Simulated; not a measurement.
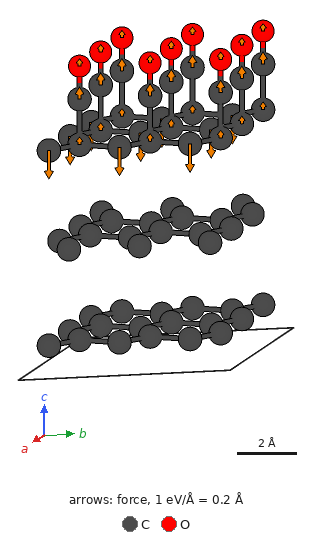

Starting geometry of a slab of composition C7O (cut from the Fmmm phase) with the computed forces as orange arrows. A ball-and-stick model of the 3 × 3 repeat of the cell, outlined in the plane, without the vacuum, seen slightly off an axis.

Case: CO put at a top C site. The slab is the (0 0 1) face of C with CO on it. 2 atoms are held fixed.

The calculation used DFT PBE+D3(BJ), scalar-relativistic, plane waves, PAW.

The input:
```yaml
crystal:
  lattice:
    - [2.4656258796, 0.0, 0.0]
    - [-1.2328129398, 2.1341717713, 0.0]
    - [0.0, 0.0, 26.9342703304]
  atoms:
    - { symbol: C, position: [0.6666996624, 0.3333993247, 0.3155830804] }
    - { symbol: C, position: [0.3333003376, 0.6666006753, 0.3155830804] }
    - { symbol: C, position: [0.1666996624, 0.3333993247, 0.4415243116] }
    - { symbol: C, position: [0.8333003376, 0.6666006753, 0.4415243116] }
    - { symbol: C, position: [0.6666996624, 0.3333993247, 0.5674655427] }
    - { symbol: C, position: [0.3333003376, 0.6666006753, 0.5674655427] }
    - { symbol: C, position: [0.3333003376, 0.6666006753, 0.6261268682] }
    - { symbol: O, position: [0.3333003376, 0.6666006753, 0.6688234027] }
basis:
  ecutwfc: 420
kpoints:
  mp_grid: { grid: [12, 12, 1] }
hamiltonian:
  xc: pbe
  dispersion: d3bj
scf:
  occupations: { method: gaussian, width: 0.05 }
output:
  forces: true
  eigenvalues: true
  write_density: true
  write_potential: true
  elf: true
  volumetric_format: npy
relax:
  adjacent_minimum: "off"
  f_tol: 0.03
  max_steps: 70
  constraints: [{ sites: [0, 1] }]
efield:
  axis: 3
  dipole_correction: true
  ramp_width: 0.04
```

Launched with:
```bash
dft run input.yaml --threads 1 --pin off --max-ram 2560MiB --backend cpu --events-out ev --progress --plain --runs-dir out
```

Question: What follows when this structure is relaxed?

Answer: It isn't relaxed: the largest force vector, on C5, is 5.08 eV/Å. The final displacements follow the starting forces only in part (cosine between the two patterns 0.42). The largest moves, 1.81 Å, are those of C7 and O8. C7 goes along the normal (+c). By element the largest moves are C 1.81 Å, O 1.79 Å. The lattice vectors keep their values. Near-neighbour distances that change, for instance: C6–C7 1.580 → 3.440 Å, C5–C7 2.126 → 3.829 Å, C5–C7 (another image) 2.126 → 3.501 Å, C7–O8 1.150 → 1.134 Å. Near contacts open: C6–C7 (1.58 → 3.44 Å). Over 15 accepted moves (16 points after the start) the energy falls by 2.769 eV per cell of the calculation. Largest force component: 5.1 eV/Å at the start, 0.025 eV/Å at the end. The line search rejected the trial step at point 12 of the run, counted from 0. The run may lie on a higher electronic state than the lowest, so the end point isn't shown to be the ground-state structure.

Limits of the set-up: the periodic images lie only 2.5 Å apart, so the values are limited by the cell's size.

The PBE+D3(BJ) relaxation behind this (8 atoms in its input) took 5 min on one thread of Intel Xeon Platinum 8488C (Sapphire Rapids), with a peak memory of 0.46 GiB. The host was shared, and the program was a development build.
